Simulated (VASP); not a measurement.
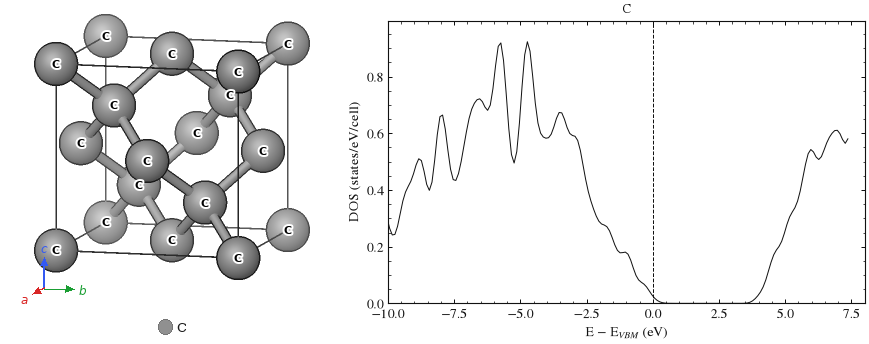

Density of states, beside the structure. Energies are counted from the top of the valence band. The DOS curve is built from the levels of the k mesh with Gaussians 0.55 eV wide, which also blur the band edges; ripples of that width can come from the mesh.

Calculation on diamond-type C, space group Fd-3m, 2 atoms in the primitive cell; cubic a = 3.555 Å.

Level of theory: PBEsol, VASP PAW PBE potentials, release 64 (C), no spin polarisation, no spin-orbit coupling, 12×12×12 k mesh, 520 eV cutoff; code VASP 6.6.1.

Metal or insulator, going by the density of states?

Answer. There is a gap; over the k points computed it is 4.03 eV (indirect; the smallest direct gap on the k mesh is 5.57 eV).

The PAW data sets were made with another functional. LDA, GGA and most meta-GGA functionals understate gaps. Diamond is metastable; the stable form of carbon is graphite. The cell was derived from a database entry in an earlier step, so it needn't be the measured one.

Run time: the PBEsol band structure behind this (2 atoms in its input) needed 16 s (wall time) on one MPI rank of AMD EPYC 7R13 (Zen 3). The command was `mpirun -np 1 vasp_std > vasp.out`. The host was shared with other jobs.
